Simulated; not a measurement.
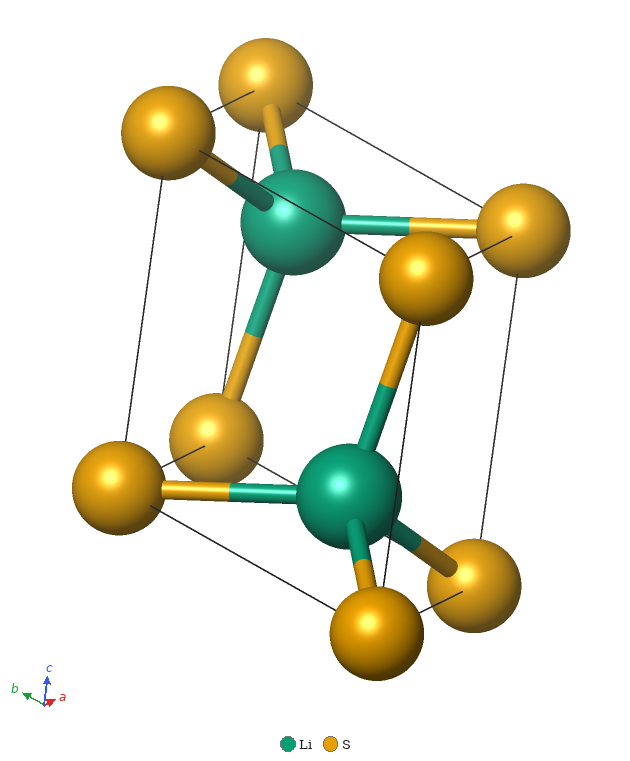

Drawn in the ball-and-stick manner and seen from a general direction. The frame is the simulation cell; atoms at its boundary are shown with their periodic copies.

The program read this input:
```yaml
crystal:
  lattice:
    - [0.0178375, 2.854, 2.854]
    - [2.8718375, 0.0, 2.8718375]
    - [2.854, 2.854, 0.0178375]
  atoms:
    - { symbol: Li, position: [0.25, 0.25, 0.25] }
    - { symbol: Li, position: [0.75, 0.75, 0.75] }
    - { symbol: S, position: [0.0, 0.0, 0.0] }
basis:
  ecutwfc: 420
kpoints:
  mp_grid: { grid: [8, 8, 8] }
hamiltonian:
  xc: pbe
scf:
  occupations: { method: gaussian, width: 0.05 }
output:
  forces: true
  stress: true
  eigenvalues: true
  write_density: true
  write_potential: true
  elf: true
  volumetric_format: npy
```
Run as:
```sh
dft run input.yaml --threads 1 --pin off --max-ram 2560MiB --backend cpu --events-out ev --progress --plain --runs-dir out
```

All computed values are from the program, DFT PBE, scalar-relativistic, plane waves, PAW. Settings: an energy cutoff of 420 eV, an 8×8×8 k-point grid, Gaussian smearing of 0.05 eV, no spin polarisation.

**What does the calculation say: metal or gapped?**

An insulator at this level, with a gap of 3.38 eV on the k-mesh (the true edges may lie between mesh points, so the gap can be somewhat smaller).

**Which way would the volume go on relaxing?**

The computed pressure is 0.0 GPa, close to zero.

Origin of the cell: a structure as deposited in the Crystallography Open Database. The cell was then strained or its atoms displaced on purpose. An electronic-structure calculation with the program was run on it.

Time and hardware: the PBE single point behind this (3 atoms in its input) took 2.7 s on one thread of Arm Neoverse V2, with a peak memory of 0.32 GiB. The host was shared with other jobs. The program was a development build.
